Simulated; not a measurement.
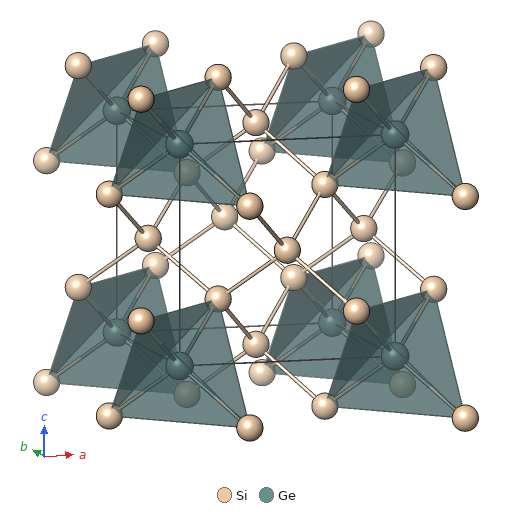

System: Si₇Ge, space group P-43m (No. 215). The picture shows the cell.

Starting cell:
```
CELL_PARAMETERS angstrom
5.42492 0.00000 0.00000
0.00000 5.42492 0.00000
0.00000 0.00000 5.42492
ATOMIC_POSITIONS crystal
Si 0.25241 0.25241 0.25241
Si 0.00000 0.50000 0.50000
Si 0.50000 0.50000 0.00000
Si 0.50000 0.00000 0.50000
Si 0.74759 0.25241 0.74759
Si 0.74759 0.74759 0.25241
Si 0.25241 0.74759 0.74759
Ge 0.00000 0.00000 0.00000
```

Calculation: proper piezoelectric stress tensor of an insulator from Berry phases at small strains, Voigt columns xx yy zz yz xz xy, Cartesian axes of the cell vectors; plane waves with PAW datasets, Γ-centred k mesh. Level: LDA, no spin polarisation.

wave cutoff 420 eV; k mesh 8×8×8; occupations fixed; pressure 0 GPa; ions relaxed; strain amplitude 0.002.

Predict the piezoelectric tensor e in Voigt notation.

The largest components, equal in size at 0.009 C/m², are e14, e25 and e36. Three components exceed 1 % of the largest: e14 = 0.009, e25 = 0.009, e36 = 0.009 C/m².

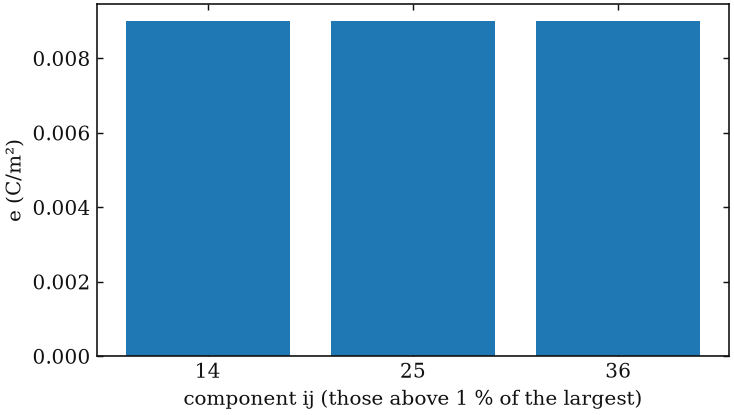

Note: a crossing between the sampled k points may be missed.

The LDA elastic-constant run behind this (8 atoms in its input) took 7.5 min on 4 threads of Intel Xeon at 2.5 GHz (Skylake/Cascade Lake), with a peak memory of 1.1 GiB. Launch command: `dft run input.yaml --threads 4 --pin off --max-ram 12288MiB --backend cpu --events-out ev --progress --plain --runs-dir out`. The host was shared, so the time is rough. The program was a development build.
